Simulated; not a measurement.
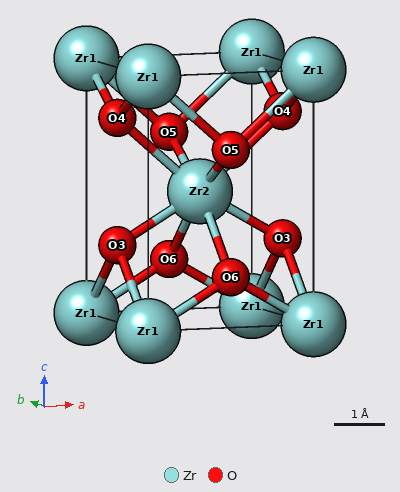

Figure 1. The structure (ball-and-stick view of the cell of the calculation, seen slightly off an axis; atoms are numbered from 1 in the order of the input).

## Field-gradient calculation, with input and output: ZrO$_{2}$

System: ZrO$_{2}$ (P4₂/nmc, 6 atoms in the cell).
Method: DFT, r2SCAN, plane-wave PAW, default files, scalar-relativistic, no spin polarisation.

The structure derives from a Materials Project entry. It belongs to a series of runs on one base structure; here: functional r2SCAN. Figures and captions count atoms from 1; the log counts them from 0 in places.

Input file
```yaml
crystal:
  lattice:
    - [3.60016846, 0.0, 0.0]
    - [0.0, 3.60016846, 0.0]
    - [0.0, 0.0, 5.22515604]
  atoms:
    - { symbol: Zr, position: [0.0, 0.0, 0.0] }
    - { symbol: Zr, position: [0.5, 0.5, 0.5] }
    - { symbol: O, position: [0.0, 0.5, 0.30177491] }
    - { symbol: O, position: [0.0, 0.5, 0.80177491] }
    - { symbol: O, position: [0.5, 0.0, 0.69822509] }
    - { symbol: O, position: [0.5, 0.0, 0.19822509] }
kpoints:
  mp_grid: { grid: [9, 9, 7] }
scf:
  occupations: { method: fermi_dirac, width: 0.01 }
hamiltonian:
  xc: r2scan
  pseudopotentials: { kind: paw }
output:
  forces: true
  stress: true
  populations: true
  efg:
    quadrupole_moments_barn: { Zr: -0.176, O: -0.02558 }
    contact_densities: true
  write_density: true
  write_potential: true
  elf: true
  volumetric_format: npy
```

Hardware: 1 thread of Arm Neoverse V1, 24 GiB of memory available, shared host.

Launch command:
```bash
dft run input.yaml --threads 1 --pin off --max-ram 3072MiB --backend cpu --events-out ev --progress --plain --runs-dir out
```

Output
```
Zr: output.efg is read without spin–orbit coupling, which moves field gradients at and beside such atoms by some per cent and up to a factor of two; PAW files take it under magnetization.noncollinear and magnetization.spin_orbit
Engine: dft, aarch64-unknown-linux-gnu
Pseudopotentials: kind: paw
Pseudopotential: Zr, paw, valence charge 12, recommended cutoff 500 eV (meta_gga), Zr.paw
Pseudopotential: O, paw, valence charge 6, recommended cutoff 500 eV (meta_gga), O.paw
Functional definition: r2SCAN
  parameter k0 = 0.174
  parameter k1 = 0.065
  parameter a1 = 4.9479
  exchange = r2scan_x(k0 = k0, k1 = k1, a1 = a1)
  correlation = r2scan_c
Crystal: 6 atoms, lattice volume = 67.724 Å³
Basis set: ecut = 500 eV, 1723 PW (Γ), exchange–correlation on 108×108×160 points (64 copies of the dense FFT grid, shifted against one another)
Bands: 30, of which v1, the nominal top of the filled ones, is band 24 counted from 1 (23 counted from 0)
Symmetry: 16 space group operations
Space group: P42/nmc (ITA 137), of the structure as read, at distance tolerance 4.1e-5 Å
k-points: 60 of 567
Non-local potential: Zr, projectors of the file, l = 0: 3, l = 1: 2, l = 2: 2, l = 3: 2
Non-local potential: O, projectors of the file, l = 0: 2, l = 1: 2, l = 2: 1
PAW form: soft (Blöchl's): semilocal exchange-correlation on the pseudo side does not see the compensation charge
PAW frozen core: Zr, regenerated for the run's functional (the file was generated under x = pbe(κ = 0.804, μ = 0.2195149727645171), c = pbe(β = 0.06672455060314922))
PAW frozen core: O, regenerated for the run's functional (the file was generated under x = pbe(κ = 0.804, μ = 0.2195149727645171), c = pbe(β = 0.06672455060314922))
PAW one-centre angular grid: Zr, 590 points (default); XC on 160 Gauss nodes
PAW one-centre angular grid: O, 302 points (default); XC on 160 Gauss nodes
Initial density: superposition of atomic densities (neutral atoms: chi_scale 0, normalization atom), corrected by the library's trained network
Initial wavefunctions: pseudopotential atomic-orbital guess
Functional: x = r2scan, c = r2scan; τ floored in thin density (d = 2e-4 eV/Å³)
SCF iter   1: F=—  HF=-10676.173522 eV  |F-HF|=—  |Δ(HF+E_count)|=         —  Δρ=1.52e-2  dr2=1.85e-1  dr2_τ=3.81e-1  ethr=1.77e-3  ⟨swp⟩=6.0  Hψ=7539  notcnv=0
preconditioner: auto → Resta (q_TF=auto, 2.576 Å⁻¹)  ε∞=3.8  [insulator: Δε(μ)=4.909 eV  Ē_g=17.851 eV  σ=0.010 eV  W_gap=1.00  n_scr=20 (ndim 8)  ℏωp=29.9 eV  f_vac=0.019  D(μ)=0.00/eV (n_scr^D=0)  ε∞_Penn≈3.8]
SCF iter   2: F=—  HF=-10676.295630 eV  |F-HF|=—  |Δ(HF+E_count)|=   1.22e-1  Δρ=6.61e-3  dr2=1.26e-2  dr2_τ=6.70e-3  ethr=3.85e-4  ⟨swp⟩=2.0  Hψ=3447  notcnv=0  defer=120
SCF iter   3: F=—  HF=-10676.295351 eV  |F-HF|=—  |Δ(HF+E_count)|=   2.79e-4  Δρ=2.78e-3  dr2=2.45e-3  dr2_τ=3.52e-4  ethr=2.62e-5  ⟨swp⟩=2.0  Hψ=3354  notcnv=0  defer=120
SCF iter   4: F=—  HF=-10676.295400 eV  |F-HF|=—  |Δ(HF+E_count)|=   4.90e-5  Δρ=3.99e-4  dr2=4.60e-5  dr2_τ=1.12e-5  ethr=5.11e-6  ⟨swp⟩=2.0  Hψ=3220  notcnv=0  defer=120
SCF iter   5: F=—  HF=-10676.295426 eV  |F-HF|=—  |Δ(HF+E_count)|=   2.65e-5  Δρ=9.16e-5  dr2=5.13e-6  dr2_τ=4.38e-7  ethr=9.58e-8  ⟨swp⟩=2.0  Hψ=3103  notcnv=0  defer=120
SCF iter   6: F=—  HF=-10676.295426 eV  |F-HF|=—  |Δ(HF+E_count)|=   2.52e-7  Δρ=2.77e-5  dr2=5.49e-7  dr2_τ=4.13e-8  ethr=1.07e-8  ⟨swp⟩=2.0  Hψ=2640  notcnv=0  defer=120
SCF iter   7: F=-10676.295426 eV  HF=-10676.295426 eV  |F-HF|=1.52e-8  |Δ(HF+E_count)|=   9.54e-8  Δρ=5.68e-6  dr2=2.41e-8  dr2_τ=4.87e-10  ethr=2.08e-10  ⟨swp⟩=13.9  Hψ=12169  notcnv=0
SCF 1 converged in 7 iterations: F = -10676.295426 eV  dr2 = 2.41e-8
  greatest PAW one-centre occupation: 0.990 electrons in one spin orbital (limit 2), on the Zr atom at site 1 (counted from 0), in its partial waves of l = 1
```

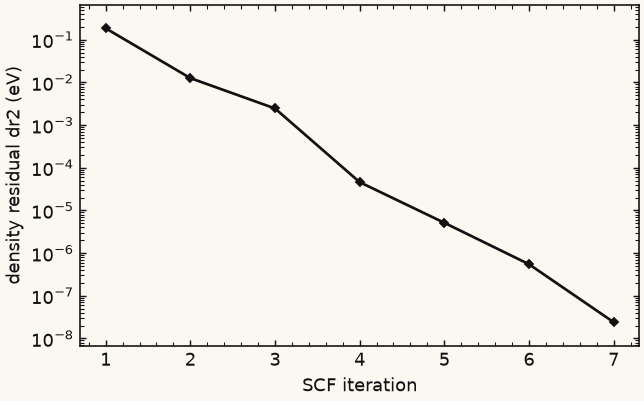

Figure 2. Convergence of the self-consistent field: density residual dr2 against the SCF iteration. The residual falls at every step.

```
SCF converged after 7 iterations
Free energy (F): -10676.295426 eV
Harris-Foulkes:  -10676.295426 eV  (|F-HF|=1.52e-8)
Internal energy: -10676.295426 eV  (E = F + TS)
E sigma→0 (E₀):  -10676.295426 eV
Fermi energy:    13.074156 eV
--- Per-component energies (eV) ---
  E_band       = -184.971092
  E_kinetic    = 1378.102951
  E_local      = -2349.848500  (includes V_loc(G=0)·N_el)
  E_nonlocal   = 339.266277
  E_hartree    = 776.895109
  E_xc         = -610.946232
  E_vxc        = -852.420719  (∫ρ·V_xc dr)
  E_paw        = -6579.185173  (= ΣΔE_a)
  E_vpaw       = -305.677719  (= ΣTr[D̂ρ^β])
  E_aug_tail   = 0.004162  (compensation charges beyond the density's cutoff)
  E_vtau       = 51.807345  (kinetic-family band-sum trace: ∫τ·v_τ [+ j·A + Jᵃ·Aᵃ] dr)
  E_ewald      = -3630.126773
  E_core_change = -0.457247  (= ΣΔE_core)
  E_smearing   = -0.000000  (= −TS)
  E_closure    = 0.000000  (closes the sum)
  Σ components = -10676.295426   (vs F -10676.295426, Δ=0.00e0)
--- Forces (eV/Å), atoms counted from 1 ---
  atom   1  Zr     0.00000000     0.00000000     0.00000000
  atom   2  Zr     0.00000000     0.00000000     0.00000000
  atom   3  O      0.00000000     0.00000000     0.03150385
  atom   4  O      0.00000000     0.00000000     0.03150385
  atom   5  O      0.00000000     0.00000000    -0.03150385
  atom   6  O      0.00000000     0.00000000    -0.03150385
  max |Σ_I F_I| component: 1.39e-17 eV/Å
--- Stress (GPa, compression-positive) ---
        0.017217       0.000000       0.000000
        0.000000       0.017217       0.000000
        0.000000       0.000000      -0.303995
  P = ⅓ Tr σ = -0.0899 GPa (-0.899 kbar)
--- PAW observables at the nuclei: V_zz in 10²¹ V/m², potentials from the cell's mean, atoms counted from 1 ---
  atom   1  Zr V_zz =    +5.641008   η = 0.0000   by run symmetry: allowed   C_q = -24.0062 MHz
            electrostatic potential = -5925.278056 V   contact ρ = 490168.754236 e/Å³
  atom   2  Zr V_zz =    +5.641008   η = 0.0000   by run symmetry: allowed   C_q = -24.0062 MHz
            electrostatic potential = -5925.278056 V   contact ρ = 490168.754236 e/Å³
  atom   3  O  V_zz =    +0.840596   η = 0.0307   by run symmetry: allowed   C_q = -0.5199 MHz
            electrostatic potential = -628.613106 V   contact ρ = 2151.651380 e/Å³
  atom   4  O  V_zz =    +0.840596   η = 0.0307   by run symmetry: allowed   C_q = -0.5199 MHz
            electrostatic potential = -628.613106 V   contact ρ = 2151.651380 e/Å³
  atom   5  O  V_zz =    +0.840596   η = 0.0307   by run symmetry: allowed   C_q = -0.5199 MHz
            electrostatic potential = -628.613106 V   contact ρ = 2151.651380 e/Å³
  atom   6  O  V_zz =    +0.840596   η = 0.0307   by run symmetry: allowed   C_q = -0.5199 MHz
            electrostatic potential = -628.613106 V   contact ρ = 2151.651380 e/Å³
--- Band table (eV; the first three rows and the last of 60) ---
  k-point 0: bands = ["-38.1270", "-38.0734", "-16.0012", "-15.4199", "-15.4199", "-15.3197", "-15.2738", "-15.2738", "-7.7371", "-6.5379", "-5.8832", "-5.6309", "5.8758", "6.1007", "6.2678", "6.2678", "8.3238", "8.3238", "9.4635", "9.4635", "10.0880", "10.6103", "10.6688", "10.6688", "15.3660", "15.8571", "16.5530", "16.5855", "17.9450", "18.3240"]
  k-point 1: bands = ["-38.1244", "-38.0761", "-15.9716", "-15.4127", "-15.4127", "-15.3587", "-15.2811", "-15.2811", "-7.6497", "-6.4969", "-5.9888", "-5.6749", "6.0356", "6.2897", "6.3250", "6.3250", "8.0825", "8.0825", "9.6667", "9.6667", "9.7870", "10.3070", "10.6843", "10.6843", "15.4162", "15.9384", "16.4832", "16.5916", "18.2028", "18.6091"]
  k-point 2: bands = ["-38.1170", "-38.0835", "-15.8869", "-15.4643", "-15.3927", "-15.3927", "-15.3015", "-15.3015", "-7.4047", "-6.3795", "-6.2665", "-5.8065", "6.4943", "6.4943", "6.5012", "6.8232", "7.6316", "7.6316", "9.0367", "9.5409", "9.9916", "9.9916", "10.7194", "10.7194", "15.5608", "16.1509", "16.2954", "16.6140", "18.8067", "19.2945"]
  k-point 59: bands = ["-38.0662", "-38.0659", "-15.8708", "-15.8607", "-15.7666", "-15.7507", "-15.4379", "-15.4378", "-6.0678", "-6.0456", "-5.9340", "-5.9037", "6.4106", "6.4480", "7.0538", "7.1046", "8.5512", "8.7122", "8.9117", "9.1362", "9.5388", "9.5756", "10.6222", "10.6473", "16.4271", "16.4276", "16.8380", "16.8625", "17.7660", "17.8802"]
--- Löwdin populations: 6 sites ---
  site symbol       q [e]
     0     Zr     10.4552
     1     Zr     10.4552
     2      O      6.7207
     3      O      6.7207
     4      O      6.7207
     5      O      6.7207
  spilling = 0.004312 (of n_electrons = 48.000000)
```

File populations.tsv
```
# site	symbol	l	j	q
# orbitals = lowdin
# n_electrons = 48.000000
# spilling = 0.004312
0	Zr	0_4S	-	1.953532
0	Zr	0_5S	-	0.400536
0	Zr	1_4P	-	5.978700
0	Zr	2_4D	-	2.122420
1	Zr	0_4S	-	1.953532
1	Zr	0_5S	-	0.400536
1	Zr	1_4P	-	5.978700
1	Zr	2_4D	-	2.122420
2	O	0_2S	-	1.725815
2	O	1_2P	-	4.994843
3	O	0_2S	-	1.725815
3	O	1_2P	-	4.994843
4	O	0_2S	-	1.725815
4	O	1_2P	-	4.994843
5	O	0_2S	-	1.725815
5	O	1_2P	-	4.994843
```

File rho_z.tsv
```
# z_ang	rho[e/angstrom^3]
# format = dft-planar-average/11
# lattice	3.600168460	0.000000000	0.000000000
# lattice	0.000000000	3.600168460	0.000000000
# lattice	0.000000000	0.000000000	5.225156040
# sites	6
# site	40	0.000000000	0.000000000	0.000000000
# site	40	1.800084230	1.800084230	2.612578020
# site	8	0.000000000	1.800084230	1.576820994
# site	8	0.000000000	1.800084230	4.189399014
# site	8	1.800084230	0.000000000	3.648335046
# site	8	1.800084230	0.000000000	1.035757026
0.000000	6.719576e-1
0.130629	6.714871e-1
0.261258	6.633991e-1
0.391887	6.404479e-1
0.522516	6.188592e-1
0.653145	6.278409e-1
0.783773	6.755343e-1
0.914402	7.430271e-1
1.045031	8.093116e-1
1.175660	8.609736e-1
1.306289	8.813869e-1
1.436918	8.609736e-1
1.567547	8.093116e-1
1.698176	7.430271e-1
1.828805	6.755343e-1
1.959434	6.278409e-1
2.090062	6.188592e-1
2.220691	6.404479e-1
2.351320	6.633991e-1
2.481949	6.714871e-1
2.612578	6.719576e-1
2.743207	6.714871e-1
2.873836	6.633991e-1
3.004465	6.404479e-1
3.135094	6.188592e-1
3.265723	6.278409e-1
3.396351	6.755343e-1
3.526980	7.430271e-1
3.657609	8.093116e-1
3.788238	8.609736e-1
3.918867	8.813869e-1
4.049496	8.609736e-1
4.180125	8.093116e-1
4.310754	7.430271e-1
4.441383	6.755343e-1
4.572012	6.278409e-1
4.702640	6.188592e-1
4.833269	6.404479e-1
4.963898	6.633991e-1
5.094527	6.714871e-1
```

File v_z.tsv
```
# z_ang	v_es[eV]	v_tot[eV]
# format = dft-planar-average/11
# xc	r2scan
# density_cutoff_ev	2000
# datasets	Zr=:simpson_from_first_knot:soft:shift=0	O=:simpson_from_first_knot:soft:shift=0
# lattice	3.600168460	0.000000000	0.000000000
# lattice	0.000000000	3.600168460	0.000000000
# lattice	0.000000000	0.000000000	5.225156040
# sites	6
# site	40	0.000000000	0.000000000	0.000000000
# site	40	1.800084230	1.800084230	2.612578020
# site	8	0.000000000	1.800084230	1.576820994
# site	8	0.000000000	1.800084230	4.189399014
# site	8	1.800084230	0.000000000	3.648335046
# site	8	1.800084230	0.000000000	1.035757026
0.000000	1.121623e0	-1.004257e1
0.130629	1.478793e0	-9.900926e0
0.261258	2.553715e0	-9.132269e0
0.391887	3.826562e0	-8.100489e0
0.522516	4.938485e0	-7.049748e0
0.653145	6.028733e0	-6.106110e0
0.783773	6.974588e0	-5.385001e0
0.914402	7.374780e0	-5.123589e0
1.045031	7.132190e0	-5.706935e0
1.175660	6.859640e0	-6.358179e0
1.306289	6.779350e0	-6.626197e0
1.436918	6.859640e0	-6.358179e0
1.567547	7.132190e0	-5.706935e0
1.698176	7.374780e0	-5.123589e0
1.828805	6.974588e0	-5.385001e0
1.959434	6.028733e0	-6.106110e0
2.090062	4.938485e0	-7.049748e0
2.220691	3.826562e0	-8.100489e0
2.351320	2.553715e0	-9.132269e0
2.481949	1.478793e0	-9.900926e0
2.612578	1.121623e0	-1.004257e1
2.743207	1.478793e0	-9.900926e0
2.873836	2.553715e0	-9.132269e0
3.004465	3.826562e0	-8.100489e0
3.135094	4.938485e0	-7.049748e0
3.265723	6.028733e0	-6.106110e0
3.396351	6.974588e0	-5.385001e0
3.526980	7.374780e0	-5.123589e0
3.657609	7.132190e0	-5.706935e0
3.788238	6.859640e0	-6.358179e0
3.918867	6.779350e0	-6.626197e0
4.049496	6.859640e0	-6.358179e0
4.180125	7.132190e0	-5.706935e0
4.310754	7.374780e0	-5.123589e0
4.441383	6.974588e0	-5.385001e0
4.572012	6.028733e0	-6.106110e0
4.702640	4.938485e0	-7.049748e0
4.833269	3.826562e0	-8.100489e0
4.963898	2.553715e0	-9.132269e0
5.094527	1.478793e0	-9.900926e0
```

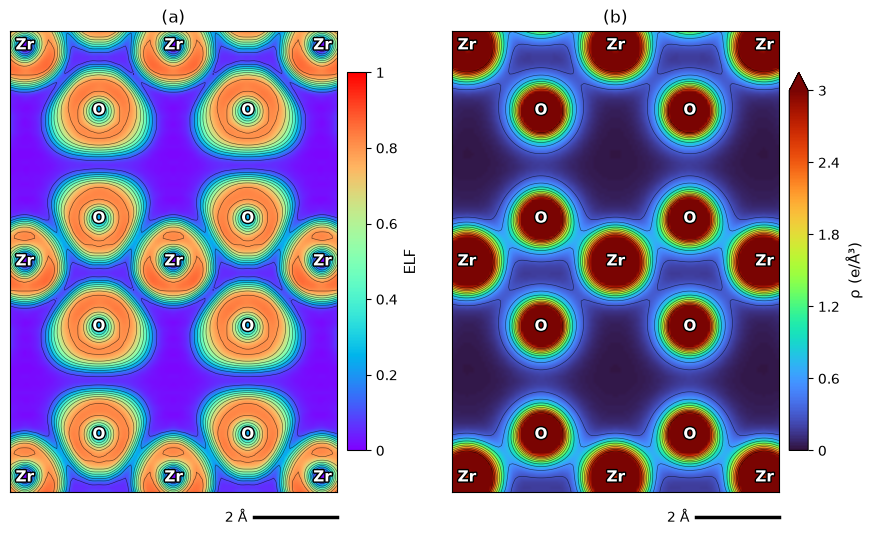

Figure 3. (a) electron localisation function; (b) valence charge density (pseudo) on the (100) plane of the conventional cell. Atoms in the plane: Zr and O. Zr–O (2.08 Å): the density is about 0.72 e/Å³ at the midpoint; the ELF peaks at about 0.85 in the valence shell of O, 0.6 Å from its nucleus, and drops to about 0.25 between the two atoms. Zr–O (2.39 Å): ρ at the midpoint is about 0.32 e/Å³; the ELF is about 0.10 at the midpoint (ionic bonding with no shared pair). Away from the nuclei the density in this plane falls to 0.02 e/Å³ at its lowest. The strong features right at Zr lie inside the PAW spheres (semicore, d or f shells) and say nothing about bonding. The fields are those of the smooth PAW valence density.

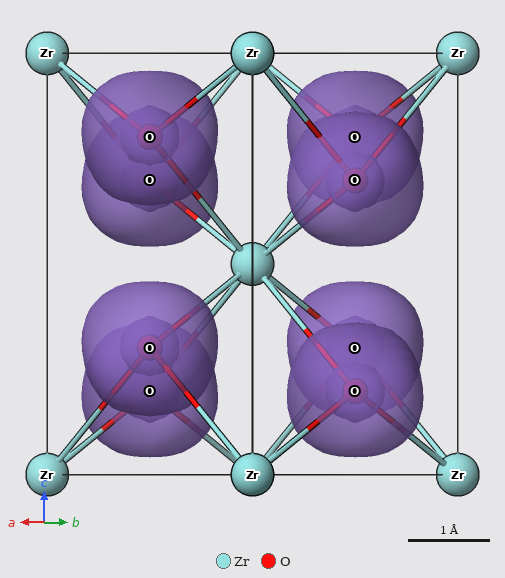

Figure 4. Isosurface of the ELF at 0.7 (purple), seen along [110]. Only the valence region is drawn (cores and ρ < 0.01 e/Å³ removed). Sticks mark near contacts. The outline is the cell set on symmetry axes. Along the contacts the grid gives the following. Zr–O (2.08 Å): the ELF peaks at about 0.85 in the valence shell of O, 0.6 Å from its nucleus, and drops to about 0.25 between the two atoms. Zr–O (2.39 Å): the ELF is about 0.10 at the midpoint, which marks a largely ionic contact.

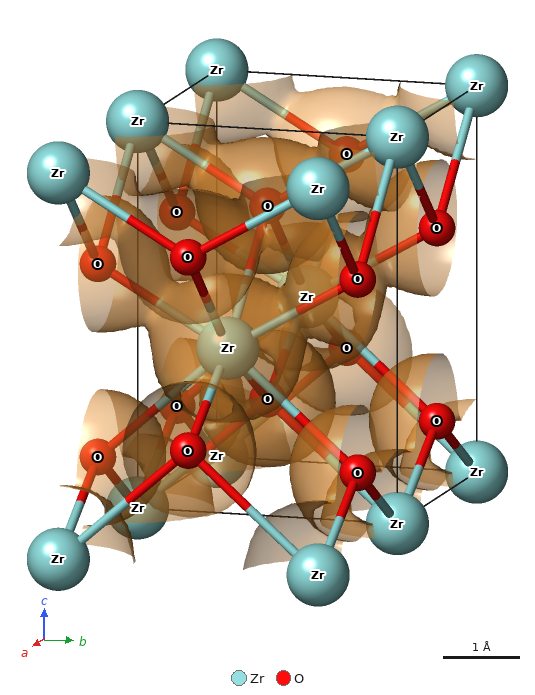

Figure 5. Isosurface of the valence pseudo-density at 0.5 e/Å³ (orange), seen slightly off an axis. Sticks mark near contacts. The outline is the cell set on symmetry axes. At this value the density is joined into sheets; it holds about 80 % of the electrons treated as valence (semicore included). It is pinched off along the Zr–O (2.39 Å) contacts. On the grid the lowest density along these lines, outside the cores, is 0.7 e/Å³ (Zr–O, 2.08 Å) and 0.32 e/Å³ (Zr–O, 2.39 Å).

Summary

| quantity | value |
| --- | --- |
| outcome | converged |
| space group (tolerance 0.01 Å) | P4₂/nmc (137) |
| electrons treated | 48 |
| free energy | −10676.2954 eV |
| Fermi energy | 13.074 eV |
| gap on the k-point mesh | 4.60 eV |
| pressure | −0.09 GPa |
| field gradient V_zz (10²¹ V/m²) | Zr 5.64, Zr 5.64, O 0.84, O 0.84, O 0.84, O 0.84 |
| largest force (length of the vector) | 0.032 eV/Å |
| wall time | 29 s |
| peak memory | 0.53 GiB |

The program warns: the field gradients leave out spin–orbit coupling.
